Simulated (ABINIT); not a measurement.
## Geometry relaxation, with input and output: Pt (part 3 of 3)

The same run, continued: Pt (2 atoms in the cell); Kohn-Sham DFT of a periodic cell, LDA, PseudoDojo NC SR LDA v0.4.1 standard, no spin polarisation (ABINIT 10.8.3); cutoff 1088.46 eV, 8×8×4 k-mesh, fermi-dirac of 0.05 eV. The structure derives from a Materials Project entry.

Geometry of the input (Å; fractional positions):
```
2.7607  0.0000  0.0000
-1.3803  2.3908  0.0000
0.0000  0.0000  4.7921
Pt 0.3333  0.6667  0.2500
Pt 0.6667  0.3333  0.7500
```

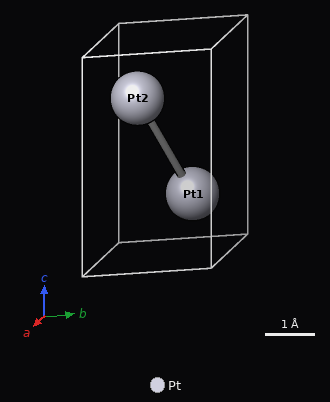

*The geometry at step 3 of the log (ball-and-stick view of the cell of the calculation, seen slightly off an axis; atoms are numbered from 1 in the order of the input).*

The program's output, continued
```
 Cartesian components of stress tensor (hartree/bohr^3)
  sigma(1 1)= -4.25331527E-06  sigma(3 2)=  0.00000000E+00
  sigma(2 2)= -4.25331699E-06  sigma(3 1)=  0.00000000E+00
  sigma(3 3)= -3.41946331E-06  sigma(2 1)=  0.00000000E+00

--- !ResultsGS
iteration_state: {dtset: 1, itime: 5, icycle: 1, }
comment   : Summary of ground state results
lattice_vectors:
- [  5.1474250,   0.0000000,   0.0000000, ]
- [ -2.5737125,   4.4578008,   0.0000000, ]
- [  0.0000000,   0.0000000,   8.7174082, ]
lattice_lengths: [   5.14742,    5.14742,    8.71741, ]
lattice_angles: [ 90.000,  90.000, 120.000, ] # degrees, (23, 13, 12)
lattice_volume:   2.0003135E+02
convergence: {deltae:  2.217E-12, res2:  2.206E-15, residm:  1.900E-06, diffor: null, }
etotal    :  -2.61369187E+02
entropy   :   0.00000000E+00
fermie    :   6.06047564E-01
cartesian_stress_tensor: # hartree/bohr^3
- [ -4.25331527E-06,   0.00000000E+00,   0.00000000E+00, ]
- [  0.00000000E+00,  -4.25331699E-06,   0.00000000E+00, ]
- [  0.00000000E+00,   0.00000000E+00,  -3.41946331E-06, ]
pressure_GPa:   1.1696E-01
xred      :
- [  3.3333E-01,   6.6667E-01,   2.5000E-01, Pt]
- [  6.6667E-01,   3.3333E-01,   7.5000E-01, Pt]
cartesian_forces: # hartree/bohr
- [  1.04621057E-28,   6.04029956E-29,  -1.20656796E-31, ]
- [ -1.04621057E-28,  -6.04029956E-29,   1.20656796E-31, ]
force_length_stats: {min:   1.20806051E-28, max:   1.20806051E-28, mean:   1.20806051E-28, }
...

 Integrated electronic density in atomic spheres:
 ------------------------------------------------
 Atom  Sphere_radius  Integrated_density
    1        2.00000         14.48390115
    2        2.00000         14.48390115

---OUTPUT-----------------------------------------------------------------------

 Cartesian coordinates (xcart) [bohr]
  4.24632547929969E-17  2.97186720411138E+00  2.17935205360080E+00
  2.57371249538804E+00  1.48593360205569E+00  6.53805616080239E+00
 Reduced coordinates (xred)
  3.33333333333333E-01  6.66666666666667E-01  2.50000000000000E-01
  6.66666666666667E-01  3.33333333333333E-01  7.50000000000000E-01
 Cartesian forces (fcart) [Ha/bohr]; max,rms= 1.04621E-28 6.97474E-29 (free atoms)
  1.04621057246272E-28  6.04029955629533E-29 -1.20656795509110E-31
 -1.04621057246273E-28 -6.04029955629533E-29  1.20656795509110E-31
 Gradient of E wrt nuclear positions in reduced coordinates (gred)
 -5.38529044630877E-28  1.12366507388387E-44  1.05181454029468E-30
  5.38529044630878E-28  2.07418210995360E-44 -1.05181454029468E-30
 Scale of Primitive Cell (acell) [bohr]
  5.14742499077608E+00  5.14742499084545E+00  8.71740821440319E+00
 Real space primitive translations (rprimd) [bohr]
  5.14742499077608E+00  0.00000000000000E+00  0.00000000000000E+00
 -2.57371249538804E+00  4.45780080616706E+00  0.00000000000000E+00
  0.00000000000000E+00  0.00000000000000E+00  8.71740821440319E+00
 Unitary Cell Volume (ucvol) [Bohr^3]=  2.00031351167085E+02
 Angles (23,13,12)= [degrees]
  9.00000000000000E+01  9.00000000000000E+01  1.19999999999554E+02
 Lengths [Bohr]
  5.14742499077608E+00  5.14742499084545E+00  8.71740821440319E+00
 Stress tensor in cartesian coordinates (strten) [Ha/bohr^3]
 -4.25331527178358E-06  0.00000000000000E+00  0.00000000000000E+00
  0.00000000000000E+00 -4.25331698743897E-06  0.00000000000000E+00
  0.00000000000000E+00  0.00000000000000E+00 -3.41946331076926E-06
 Total energy (etotal) [Ha]= -2.61369187279354E+02

 Difference of energy with previous step (new-old):
           Absolute (Ha)=-7.84541E-05
           Relative     =-3.00166E-07

--- Iteration: ( 6/50) Internal Cycle: (1/1)
--------------------------------------------------------------------------------

---SELF-CONSISTENT-FIELD CONVERGENCE--------------------------------------------

--- !BeginCycle
iteration_state: {dtset: 1, itime: 6, icycle: 1, }
solver: {iscf: 7, nstep: 80, nline: 4, wfoptalg: 0, }
tolerances: {tolvrs: 1.00E-12, }
...

     iter   Etot(hartree)      deltaE(h)  residm     vres2
 ETOT  1  -261.36918351751    -2.614E+02 1.947E-06 2.444E-02
 ETOT  2  -261.36918543737    -1.920E-06 1.350E-06 1.144E-02
 ETOT  3  -261.36918742802    -1.991E-06 1.515E-06 2.486E-05
 ETOT  4  -261.36918743211    -4.090E-09 1.153E-06 9.994E-07
 ETOT  5  -261.36918743230    -1.982E-10 1.221E-06 4.615E-08
 ETOT  6  -261.36918743231    -5.969E-12 9.807E-07 1.072E-10
 ETOT  7  -261.36918743231    -1.592E-12 1.053E-06 6.974E-14

 At SCF step    7       vres2   =  6.97E-14 < tolvrs=  1.00E-12 =>converged.

 Cartesian components of stress tensor (hartree/bohr^3)
  sigma(1 1)= -3.22053816E-09  sigma(3 2)=  0.00000000E+00
  sigma(2 2)= -3.22225268E-09  sigma(3 1)=  0.00000000E+00
  sigma(3 3)=  2.88718587E-08  sigma(2 1)=  0.00000000E+00

--- !ResultsGS
iteration_state: {dtset: 1, itime: 6, icycle: 1, }
comment   : Summary of ground state results
lattice_vectors:
- [  5.1481743,   0.0000000,   0.0000000, ]
- [ -2.5740871,   4.4584497,   0.0000000, ]
- [  0.0000000,   0.0000000,   8.7181627, ]
lattice_lengths: [   5.14817,    5.14817,    8.71816, ]
lattice_angles: [ 90.000,  90.000, 120.000, ] # degrees, (23, 13, 12)
lattice_volume:   2.0010691E+02
convergence: {deltae: -1.592E-12, res2:  6.974E-14, residm:  1.053E-06, diffor: null, }
etotal    :  -2.61369187E+02
entropy   :   0.00000000E+00
fermie    :   6.05708098E-01
cartesian_stress_tensor: # hartree/bohr^3
- [ -3.22053816E-09,   0.00000000E+00,   0.00000000E+00, ]
- [  0.00000000E+00,  -3.22225268E-09,   0.00000000E+00, ]
- [  0.00000000E+00,   0.00000000E+00,   2.88718587E-08, ]
pressure_GPa:  -2.1996E-04
xred      :
- [  3.3333E-01,   6.6667E-01,   2.5000E-01, Pt]
- [  6.6667E-01,   3.3333E-01,   7.5000E-01, Pt]
cartesian_forces: # hartree/bohr
- [  2.61514576E-28,  -9.05913065E-29,   2.41292708E-31, ]
- [ -2.61514576E-28,   9.05913065E-29,  -2.41292708E-31, ]
force_length_stats: {min:   2.76761118E-28, max:   2.76761118E-28, mean:   2.76761118E-28, }
...

 Integrated electronic density in atomic spheres:
 ------------------------------------------------
 Atom  Sphere_radius  Integrated_density
    1        2.00000         14.47898354
    2        2.00000         14.47898354

---OUTPUT-----------------------------------------------------------------------

 Cartesian coordinates (xcart) [bohr]
 -5.49627962753620E-16  2.97229980096305E+00  2.17954066893958E+00
  2.57408713525118E+00  1.48614990048152E+00  6.53862200681874E+00
 Reduced coordinates (xred)
  3.33333333333333E-01  6.66666666666667E-01  2.50000000000000E-01
  6.66666666666667E-01  3.33333333333333E-01  7.50000000000000E-01
 Cartesian forces (fcart) [Ha/bohr]; max,rms= 2.61515E-28 1.59788E-28 (free atoms)
  2.61514576010229E-28 -9.05913065122821E-29  2.41292707973746E-31
 -2.61514576010229E-28  9.05913065122821E-29 -2.41292707973746E-31
 Gradient of E wrt nuclear positions in reduced coordinates (gred)
 -1.34632261157719E-27  1.07705808926175E-27 -2.10362908058936E-30
  1.34632261157719E-27 -1.07705808926175E-27  2.10362908058936E-30
 Scale of Primitive Cell (acell) [bohr]
  5.14817427050235E+00  5.14817427057173E+00  8.71816267575832E+00
 Real space primitive translations (rprimd) [bohr]
  5.14817427050235E+00  0.00000000000000E+00  0.00000000000000E+00
 -2.57408713525118E+00  4.45844970144457E+00  0.00000000000000E+00
  0.00000000000000E+00  0.00000000000000E+00  8.71816267575832E+00
 Unitary Cell Volume (ucvol) [Bohr^3]=  2.00106907187184E+02
 Angles (23,13,12)= [degrees]
  9.00000000000000E+01  9.00000000000000E+01  1.19999999999554E+02
 Lengths [Bohr]
  5.14817427050235E+00  5.14817427057173E+00  8.71816267575832E+00
 Stress tensor in cartesian coordinates (strten) [Ha/bohr^3]
 -3.22053816254053E-09  0.00000000000000E+00  0.00000000000000E+00
  0.00000000000000E+00 -3.22225267995746E-09  0.00000000000000E+00
  0.00000000000000E+00  0.00000000000000E+00  2.88718587024284E-08
 Total energy (etotal) [Ha]= -2.61369187432311E+02

 Difference of energy with previous step (new-old):
           Absolute (Ha)=-1.52958E-07
           Relative     =-5.85216E-10

 At Broyd/MD step   6, gradients are converged :
  max grad (force/stress) = 2.8872E-06 < tolmxf= 2.0000E-05 ha/bohr (free atoms)

================================================================================

 ----iterations are completed or convergence reached----

 Mean square residual over all n,k,spin=   16.534E-10; max=  10.532E-07
 reduced coordinates (array xred) for    2 atoms
       0.333333333333      0.666666666667      0.250000000000
       0.666666666667      0.333333333333      0.750000000000
 rms dE/dt=  1.0075E-27; max dE/dt=  1.6156E-27; dE/dt below (all hartree)
    1      -0.000000000000      0.000000000000     -0.000000000000
    2       0.000000000000     -0.000000000000      0.000000000000

 cartesian coordinates (angstrom) at end:
    1     -0.00000000000000     1.57287331757411     1.15336325145665
    2      1.36214824992941     0.78643665878706     3.46008975436995

 cartesian forces (hartree/bohr) at end:
    1      0.00000000000000    -0.00000000000000     0.00000000000000
    2     -0.00000000000000     0.00000000000000    -0.00000000000000
 frms,max,avg= 1.5978811E-28 2.6151458E-28   0.000E+00  0.000E+00  0.000E+00 h/b

 cartesian forces (eV/Angstrom) at end:
    1      0.00000000000000    -0.00000000000000     0.00000000000000
    2     -0.00000000000000     0.00000000000000    -0.00000000000000
 frms,max,avg= 8.2166348E-27 1.3447620E-26   0.000E+00  0.000E+00  0.000E+00 e/A
 length scales=  5.148174270502  5.148174270572  8.718162675758 bohr
              =  2.724296499859  2.724296499896  4.613453005827 angstroms
 Fermi (or HOMO) energy (hartree) =   0.60571   Average Vxc (hartree)=  -0.55183
 Eigenvalues (hartree) for nkpt=  30  k points:
 kpt#   1, nband= 22, wtk=  0.00391, kpt=  0.0000  0.0000  0.0000 (reduced coord)
  -3.02325   -3.02216   -1.34079   -1.32835   -1.32835   -1.32620   -1.32620   -1.32413
   0.22181    0.32555    0.45229    0.46798    0.46798    0.48465    0.48465    0.52616
   0.52616    0.57483    0.59711    0.59711    0.80309    1.15367
      occupation numbers for kpt#   1
   2.00000    2.00000    2.00000    2.00000    2.00000    2.00000    2.00000    2.00000
   2.00000    2.00000    2.00000    2.00000    2.00000    2.00000    2.00000    2.00000
   2.00000    2.00000    1.98164    1.98164    0.00000    0.00000
 prteigrs : prtvol=0 or 1, do not print more k-points.

--- !EnergyTerms
iteration_state     : {dtset: 1, itime: 6, icycle: 1, }
comment             : Components of total free energy in Hartree
kinetic             :  7.46430833826399E+01
hartree             :  3.75325025996570E+01
xc                  : -4.73485681648693E+01
Ewald energy        : -2.01533175210228E+02
psp_core            :  9.54666374475791E+00
local_psp           : -1.49928475487335E+02
non_local_psp       :  1.57199442447446E+01
internal            : -2.61368024890633E+02
'-kT*entropy'       : -1.16254167820544E-03
total_energy        : -2.61369187432311E+02
total_energy_eV     : -7.11221791201882E+03
band_energy         : -1.86859669723871E+01
...

 Cartesian components of stress tensor (hartree/bohr^3)
  sigma(1 1)= -3.22053816E-09  sigma(3 2)=  0.00000000E+00
  sigma(2 2)= -3.22225268E-09  sigma(3 1)=  0.00000000E+00
  sigma(3 3)=  2.88718587E-08  sigma(2 1)=  0.00000000E+00

-Cartesian components of stress tensor (GPa)         [Pressure= -2.1996E-04 GPa]
- sigma(1 1)= -9.47515040E-05  sigma(3 2)=  0.00000000E+00
- sigma(2 2)= -9.48019469E-05  sigma(3 1)=  0.00000000E+00
- sigma(3 3)=  8.49439410E-04  sigma(2 1)=  0.00000000E+00

== END DATASET(S) ==============================================================
================================================================================

 -outvars: echo values of variables after computation  --------
            acell      5.1481742705E+00  5.1481742706E+00  8.7181626758E+00 Bohr
           etotal     -2.6136918743E+02
            fcart      2.6151457601E-28 -9.0591306512E-29  2.4129270797E-31
                      -2.6151457601E-28  9.0591306512E-29 -2.4129270797E-31
            rprim      1.0000000000E+00  0.0000000000E+00  0.0000000000E+00
                      -4.9999999999E-01  8.6602540379E-01  0.0000000000E+00
                       0.0000000000E+00  0.0000000000E+00  1.0000000000E+00
           strten     -3.2205381625E-09 -3.2222526800E-09  2.8871858702E-08
                       0.0000000000E+00  0.0000000000E+00  0.0000000000E+00
           xangst     -2.9085059217E-16  1.5728733176E+00  1.1533632515E+00
                       1.3621482499E+00  7.8643665879E-01  3.4600897544E+00
             xred      3.3333333333E-01  6.6666666667E-01  2.5000000000E-01
                       6.6666666667E-01  3.3333333333E-01  7.5000000000E-01
 Calculation completed.
```

Trajectory as extended XYZ (Å, eV, eV/Å), 6 frames, from step=0 to step=5
```
2
Lattice="2.7607 0.0000 0.0000 -1.3803 2.3908 0.0000 0.0000 0.0000 4.7921" Properties=species:S:1:pos:R:3:forces:R:3 step=0 energy=-7112.10762
Pt    0.0000    1.5939    1.1980    0.0000   0.0000   0.0000
Pt    1.3803    0.7969    3.5941    0.0000   0.0000   0.0000
2
Lattice="2.7180 0.0000 0.0000 -1.3590 2.3538 0.0000 0.0000 0.0000 4.7065" Properties=species:S:1:pos:R:3:forces:R:3 step=1 energy=-7112.20591
Pt    0.0000    1.5692    1.1766    0.0000   0.0000   0.0000
Pt    1.3590    0.7846    3.5299    0.0000   0.0000   0.0000
2
Lattice="2.7085 0.0000 0.0000 -1.3542 2.3456 0.0000 0.0000 0.0000 4.6633" Properties=species:S:1:pos:R:3:forces:R:3 step=2 energy=-7112.21390
Pt    0.0000    1.5638    1.1658    0.0000   0.0000   0.0000
Pt    1.3542    0.7819    3.4975    0.0000   0.0000   0.0000
2
Lattice="2.7122 0.0000 0.0000 -1.3561 2.3488 0.0000 0.0000 0.0000 4.6478" Properties=species:S:1:pos:R:3:forces:R:3 step=3 energy=-7112.21577
Pt    0.0000    1.5659    1.1619    0.0000   0.0000   0.0000
Pt    1.3561    0.7829    3.4858    0.0000   0.0000   0.0000
2
Lattice="2.7239 0.0000 0.0000 -1.3619 2.3590 0.0000 0.0000 0.0000 4.6131" Properties=species:S:1:pos:R:3:forces:R:3 step=4 energy=-7112.21791
Pt    0.0000    1.5726    1.1533    0.0000   0.0000   0.0000
Pt    1.3619    0.7863    3.4598    0.0000   0.0000   0.0000
2
Lattice="2.7243 0.0000 0.0000 -1.3621 2.3593 0.0000 0.0000 0.0000 4.6135" Properties=species:S:1:pos:R:3:forces:R:3 step=5 energy=-7112.21791
Pt    0.0000    1.5729    1.1534    0.0000   0.0000   0.0000
Pt    1.3621    0.7864    3.4601    0.0000   0.0000   0.0000
```

Summary

- outcome: converged
- space group (tolerance 0.01 Å): P6₃/mmc (194)
- electrons treated: 36
- free energy: −7112.2179 eV
- Fermi energy: 16.482 eV
- gap on the k-point mesh: none (metallic)
- pressure: 0.00 GPa
- final volume: 29.65 Å³
- largest force (length of the vector) at the end: under 0.001 eV/Å
- final cell: a = 2.724 Å, b = 2.724 Å, c = 4.613 Å, α = 90.00°, β = 90.00°, γ = 120.00°
- hardware: 4 threads of Arm Neoverse V2, 24 GiB of memory available, shared host

Notes

Spin–orbit coupling is left out, which matters for Pt.
